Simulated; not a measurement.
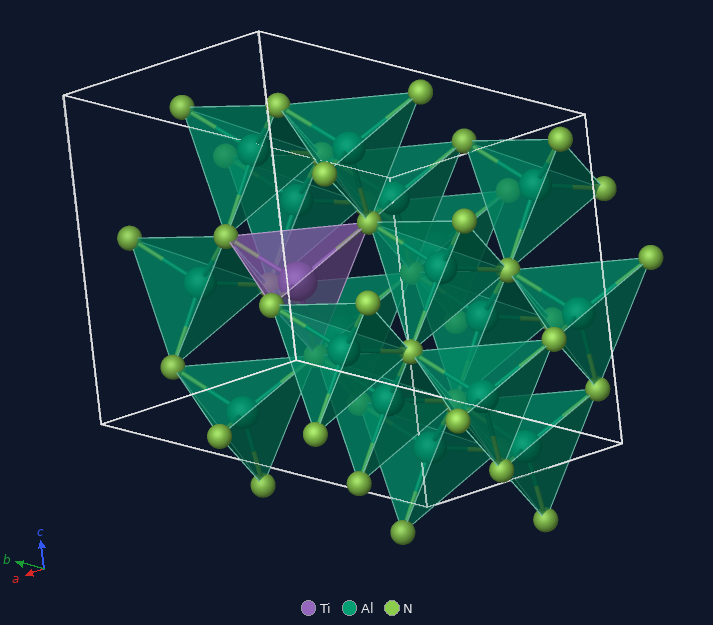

The image is a polyhedral drawing of a crystal, viewed from a general direction. The frame is the simulation cell; atoms at its boundary are shown with their periodic copies. A few atoms beyond the faces are included. Cell: a = 7.387 Å, b = 7.387 Å, c = 7.387 Å, α = 78.93°, β = 78.93°, γ = 78.93°.

Composition: TiAl17N18. Its lattice is rhombohedral (trigonal R), its space group R3m (No. 160). Content of the cell: 1 Ti, 17 Al, 18 N (Z = 1). Counting atoms within bonding range gives coordination numbers of Ti 4, Al 4 and N 4.

The structure comes from a structure listed in the Materials Project, repeated into a supercell with a point defect put in. The atoms were relaxed in a fixed cell with DFT PBE, scalar-relativistic, plane waves, PAW.

The PBE relaxation behind this (36 atoms in its input) took 6.1 s of wall time on 8 threads of Intel Xeon Platinum 8488C (Sapphire Rapids), with a peak memory of 0.85 GiB. The host was shared with other jobs. The program was a development build.
